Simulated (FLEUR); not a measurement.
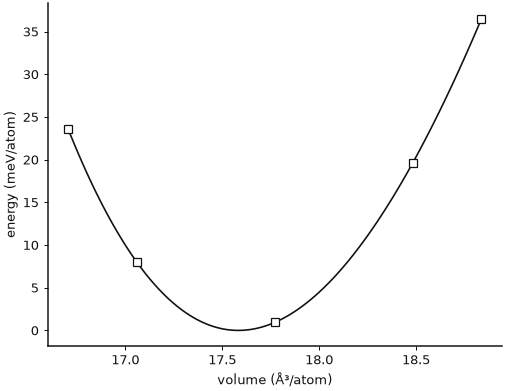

Method: all-electron LAPW DFT, no spin polarisation; energies at scaled volumes of the given cell, shape and fractions fixed, counted from the fit's minimum, third-order Birch-Murnaghan fit (FLEUR MaX-R8.1 (later development tree)). Level: r2SCAN.

k mesh 11×11×6; occupations Fermi–Dirac; smearing width 0.05 eV; potentials all electron; program settings basis FLAPW, kmax 4.1 1/bohr.

Cell as given: a = 2.900 Å, b = 2.900 Å, c = 4.880 Å, α = 90.00°, β = 90.00°, γ = 120.00°; 2 atoms.

Caption: Energy against volume for Au, space group P6_3/mmc (No. 194).

A third-order Birch–Murnaghan fit gives V0 = 17.58 Å³/atom, B0 = 153 GPa and B′ = 5.9. The energy is 23.58 meV/atom at volume 16.70 Å³/atom and 36.52 meV/atom at 18.84 Å³/atom; the lowest computed point is at volume 17.77 Å³/atom (0.93 meV/atom).

Limits of the calculation: spin-orbit coupling left out, heavy elements; the atomic fractions, and in a volume scan the shape, are frozen while scaling, which makes layered, chain and framework solids too stiff.
